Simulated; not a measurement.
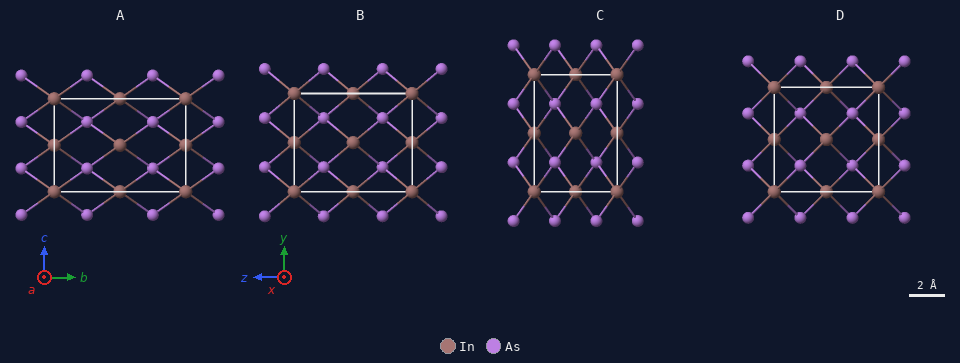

Energy scan for solid InAs (F-43m), in which the ratio of the cell's length along z to its lengths across, counted as 1 for the reference, is changed at fixed volume (a tetragonal or Bain path), with the atoms kept at their fractional coordinates. x, y and z are the Cartesian axes of the input. Style: ball-and-stick. Shown: the conventional cell (4 times the calculation's cell), along the a axis. Lengths and directions refer to the drawn axes.

These are results of an electronic-structure code, DFT PBEsol, scalar-relativistic, plane waves, PAW, not measurements. Set-up: plane-wave cutoff 420 eV; k-point mesh 20 × 20 × 20; occupations gaussian; smearing width 0.15 eV; no spin polarisation. Energies (free energies at the smearing named) are counted from the relaxed crystal.

> Rank the frames from lowest to highest energy.

Lowest first: D (the relative ratio 1.00, 0 meV/atom), B (the relative ratio 1.20, 84 meV/atom), C (the relative ratio 0.707, 152 meV/atom), A (the relative ratio 1.414, 316 meV/atom). Over the whole scan: of the computed points the lowest is at the relative ratio 1.00, 0 meV/atom. At the ends of the scan the energy is 152 meV/atom (0.707) and 316 meV/atom (1.414). The distortion takes the space group from F-43m to I-4m2. At the relative ratio 1.414 the cell of the drawing goes a 6.087 → 5.424 Å, b 6.087 → 7.669 Å, c 6.087 → 5.424 Å.

Run times: 5 of the runs behind this (PBEsol single point; inputs of 2 atoms) took 33 s to 2 min of wall time each (median 1.7 min), on one thread of Intel Xeon at 2.5 GHz (Skylake/Cascade Lake). Launch command: `dft run input.yaml --threads 1 --pin off --max-ram 2560MiB --backend cpu --events-out ev --progress --plain --runs-dir out`. The hosts were shared with other jobs. The program was a development build.
